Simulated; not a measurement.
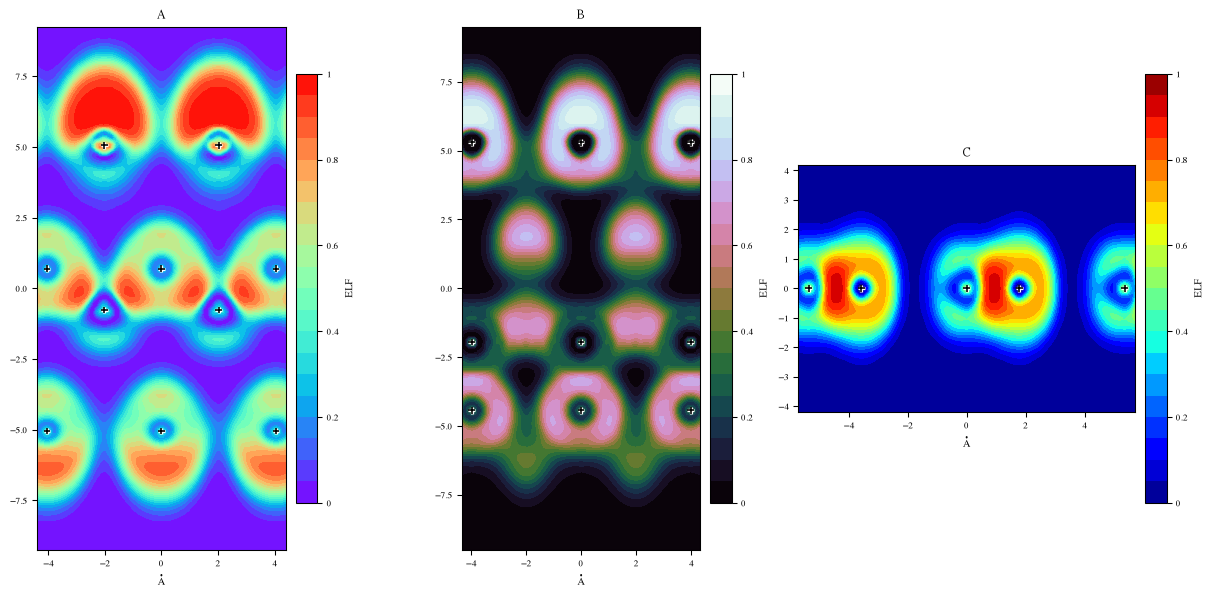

The ELF of 3 systems, each on a plane through atoms (crosses mark nuclei in the plane).

Computed with an electronic-structure code, DFT PBE, scalar-relativistic, plane waves, PAW.

System 1: Ga$_{2}$AsP (slab), the (100) plane of the calculation cell, a cut from vacuum to vacuum. Not relaxed (largest force component 0.7 eV/Å).

```
CELL_PARAMETERS angstrom
3.97633 0.00000 0.00000
-1.98816 3.44360 0.00000
0.00000 0.00000 25.60981
ATOMIC_POSITIONS crystal
Ga 0.33333 0.66667 0.29286
As 0.66667 0.33333 0.32669
Ga 0.66667 0.33333 0.42366
P 0.00000 0.00000 0.45341
Ga 0.00000 0.00000 0.54659
As 0.33333 0.66667 0.58042
Ga 0.33333 0.66667 0.67739
P 0.66667 0.33333 0.70714
```

System 2: SiC (slab), the (110) plane of the calculation cell, a cut from vacuum to vacuum. 

System 3: AlAs (slab), the (100) plane of the calculation cell, a cut from vacuum to vacuum. 

```cif
data_structure
_symmetry_space_group_name_H-M 'P 1'
_symmetry_Int_Tables_number 1
_cell_length_a 4.0500
_cell_length_b 4.0500
_cell_length_c 25.0233
_cell_angle_alpha 90.000
_cell_angle_beta 90.000
_cell_angle_gamma 90.000
_cell_volume 410.45
loop_
_atom_site_label
_atom_site_type_symbol
_atom_site_fract_x
_atom_site_fract_y
_atom_site_fract_z
_atom_site_occupancy
As1 As 0.00000 0.50000 0.29916 1
Al1 Al 0.50000 0.50000 0.35536 1
As2 As 0.50000 0.00000 0.41449 1
Al2 Al 0.00000 0.00000 0.47016 1
As3 As 0.00000 0.50000 0.52889 1
Al3 Al 0.50000 0.50000 0.58507 1
As4 As 0.50000 0.00000 0.64386 1
Al4 Al 0.00000 0.00000 0.70300 1
```

Which map belongs to which system?

Answer. Panel A is system 3, AlAs: the plane holds As and Al. Al–As (2.50 Å): the ELF peaks at about 0.90 between the atoms. Panel B is system 1, Ga$_{2}$AsP: the plane holds As, Ga and P. Ga–As (2.48 Å): the ELF peaks at about 0.75 between the atoms. Panel C is system 2, SiC: the plane holds Si and C. Si–C (1.79 Å): the ELF peaks at about 0.95 between the atoms (a covalent bond).

Wall time of the runs: PBE cell relaxation (2 atoms), 1.4 s on 4 threads of AMD EPYC 9R45 (Zen 5); PBE single point (8 atoms), 46 s on one thread of Intel Xeon Platinum 8259CL (Skylake/Cascade Lake); PBE relaxation (8 atoms), 1.7 min on one thread of Intel Xeon Platinum 8259CL (Skylake/Cascade Lake). Launch command of the longest: `dft run input.yaml --threads 1 --pin off --max-ram 2560MiB --backend cpu --events-out ev --progress --plain --runs-dir out`. This isn't a like-for-like benchmark. The hosts were shared, and the program was a development build.
